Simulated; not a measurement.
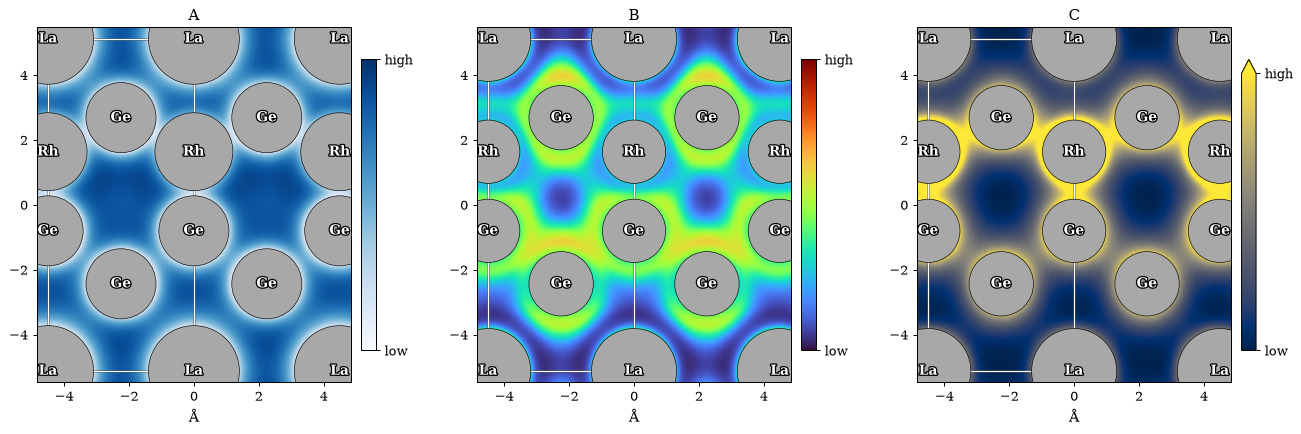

LaGe3Rh: 3 fields on the (100) plane of the conventional cell, with unlabelled colour scales. Grey discs cover the atomic cores.

Space group I4mm; a structure from a database of computed crystals, not necessarily the ambient phase.

Level of theory: Kohn-Sham DFT of a periodic cell, RPBE, built-in PAW.

**Match the panels to the quantities (electron localisation function, electrostatic potential energy of an electron and valence pseudo-density).**

Panel A: electrostatic potential energy of an electron (low next to the atoms, rising into the space between them). Panel B: electron localisation function. Panel C: valence pseudo-density. From the grid: Ge–Rh (2.44 Å): ρ is about 0.52 e/Å³ halfway; the ELF is about 0.35 at the midpoint. Ge–Ge (2.78 Å): ρ is about 0.28 e/Å³ halfway; the ELF reaches about 0.55 near the midpoint.

Time and hardware: the RPBE cell relaxation behind this (5 atoms in its input) took 43 s on 2 threads of Intel Xeon 6975P-C (Granite Rapids), with a peak memory of 0.63 GiB. The host was shared with other jobs. The program was a development build.
